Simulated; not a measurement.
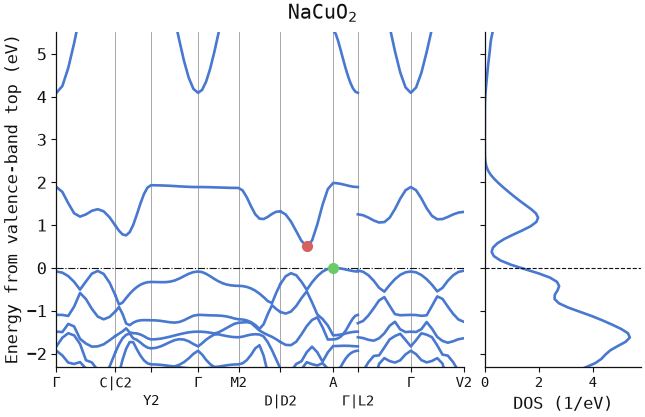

What does this figure show?

Band structure and density of states of NaCuO₂, space group C2/m (No. 12), 4 atoms in the primitive cell, relaxed with r2SCAN (a = 3.47 Å, b = 3.47 Å, c = 6.08 Å, α = 118.07°, β = 118.07°, γ = 46.26°). Computed with an electronic-structure code: PBE, built-in PAW set, no spin polarisation, no spin-orbit coupling, 10×10×6 k mesh, 420 eV cutoff, Fermi-Dirac smearing of 0.02 eV. Energies are counted from the top of the valence band. The DOS curve is built from the levels of the k mesh with Gaussians 0.55 eV wide, which also blur the band edges; ripples of that width can come from the mesh.

The material is gapped. The gap along this path is 0.51 eV and indirect, from the valence-band top at A to the conduction-band bottom between D2 and A; the smallest direct gap is 0.95 eV, between D2 and A. At V2 the top valence band lies only 0.07 eV lower. The top valence level at A is a single band, not degenerate (spin aside). The top valence band spans 0.9 eV and the lowest conduction band 1.5 eV. The direct gaps are 1.98 eV at A, 2.26 eV at Y2 and 2.29 eV at M2.

LDA, GGA and most meta-GGA functionals understate gaps. The cell is at 6 GPa in this functional. The cell comes from a database of computed structures, and whether it is the stable form of this composition wasn't checked.

Cost: the PBE band structure behind this (4 atoms in its input) took 13 s on 2 threads of Arm Neoverse N1, with a peak memory of 0.43 GiB. Command: `dft run input.yaml --threads 2 --pin off --max-ram 2211MiB --backend cpu --events-out ev --progress --plain --runs-dir out`. The host was shared, so the time is rough. The program was a development build.
